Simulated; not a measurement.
Cell and atoms:

```cif
data_structure
_symmetry_space_group_name_H-M 'P 1'
_symmetry_Int_Tables_number 1
_cell_length_a 8.1019
_cell_length_b 8.1019
_cell_length_c 8.1019
_cell_angle_alpha 86.966
_cell_angle_beta 86.966
_cell_angle_gamma 86.966
_cell_volume 529.66
loop_
_atom_site_label
_atom_site_type_symbol
_atom_site_fract_x
_atom_site_fract_y
_atom_site_fract_z
_atom_site_occupancy
In1 In 0.11026 0.42407 0.23183 1
In2 In 0.60846 0.92793 0.24112 1
In3 In 0.60329 0.44728 0.71394 1
In4 In 0.10579 0.91715 0.70020 1
In5 In 0.32981 0.62827 0.44793 1
In6 In 0.82333 0.14940 0.44571 1
In7 In 0.82547 0.64325 0.94096 1
In8 In 0.33171 0.14001 0.94447 1
In9 In 0.76191 0.21832 0.96125 1
In10 In 0.32321 0.64393 0.94644 1
In11 In 0.33473 0.15293 0.45073 1
In12 In 0.82952 0.64368 0.44774 1
In13 In 0.61479 0.93223 0.72840 1
In14 In 0.11083 0.42195 0.72982 1
In15 In 0.12867 0.91169 0.27633 1
In16 In 0.60681 0.44487 0.23764 1
Te1 Te 0.00000 0.00000 0.00000 1
O1 O 0.56941 0.52564 0.98431 1
O2 O 0.56956 0.03905 0.48788 1
O3 O 0.07165 0.53663 0.48572 1
O4 O 0.68962 0.19313 0.20834 1
O5 O 0.22584 0.67396 0.19453 1
O6 O 0.21662 0.17868 0.69204 1
O7 O 0.71462 0.69005 0.68903 1
O8 O 0.85875 0.40733 0.81688 1
O9 O 0.37105 0.88830 0.84179 1
O10 O 0.36668 0.38868 0.33949 1
O11 O 0.86723 0.88617 0.35177 1
O12 O 0.86715 0.53168 0.18368 1
O13 O 0.36665 0.03660 0.19250 1
O14 O 0.35991 0.53550 0.69334 1
O15 O 0.86163 0.03210 0.67686 1
O16 O 0.07475 0.18270 0.35243 1
O17 O 0.57123 0.68577 0.34485 1
O18 O 0.55918 0.19554 0.82021 1
O19 O 0.07252 0.67494 0.83003 1
O20 O 0.21286 0.37896 0.98716 1
O21 O 0.71310 0.88334 0.99386 1
O22 O 0.71991 0.39523 0.48271 1
O23 O 0.25235 0.87848 0.49329 1
```

Characterise the structure given above.

Answer. It has the composition In16TeO23. Symmetry: P1 (translations only). The cell has 40 atoms, namely 16 In, 1 Te, 23 O.

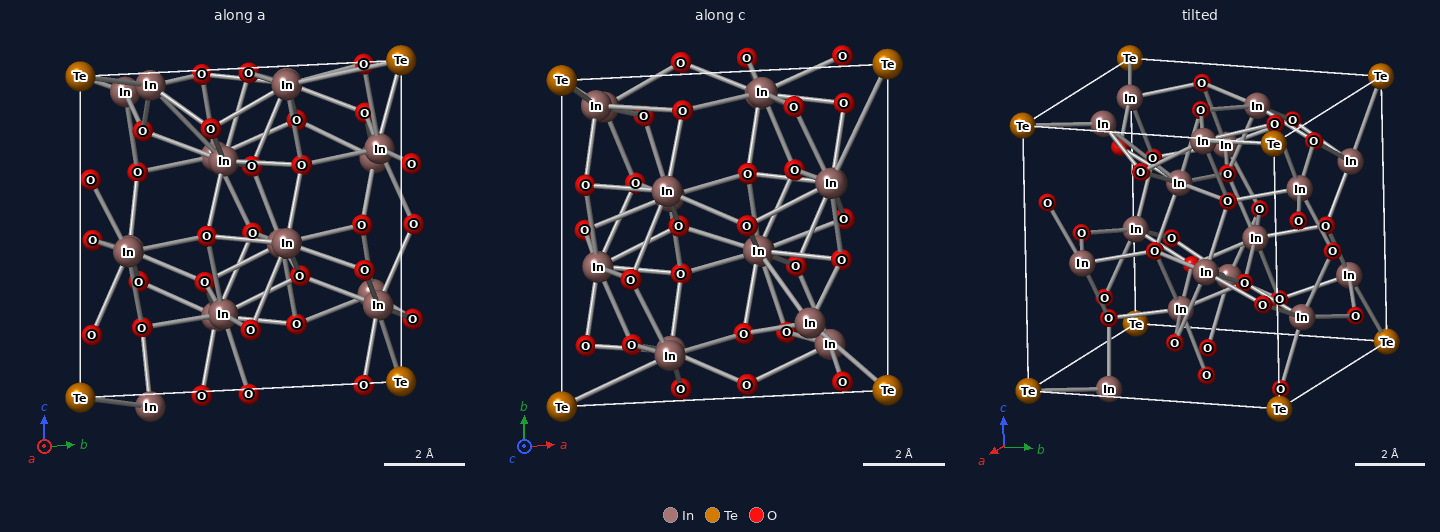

The image is a ball-and-stick drawing of a crystal, viewed along the a axis, along the c axis and slightly off an axis. One simulation cell is outlined, and atoms on its boundary appear in each equivalent place. Colours: indium brown, tellurium orange, oxygen red.

Its origin is a structure listed in the Materials Project, repeated into a supercell with a point defect put in. The atoms were relaxed in a fixed cell with DFT PBE, scalar-relativistic, plane waves, PAW.

Run time: the PBE relaxation behind this (40 atoms in its input) took 6 min on 4 threads of Intel Xeon 6975P-C (Granite Rapids), with a peak memory of 2.7 GiB. Launch command: `dft run input.yaml --threads 4 --pin off --max-ram 10240MiB --backend cpu --events-out ev --progress --plain --runs-dir out`. The host was shared, so the time is rough. The program was a development build.
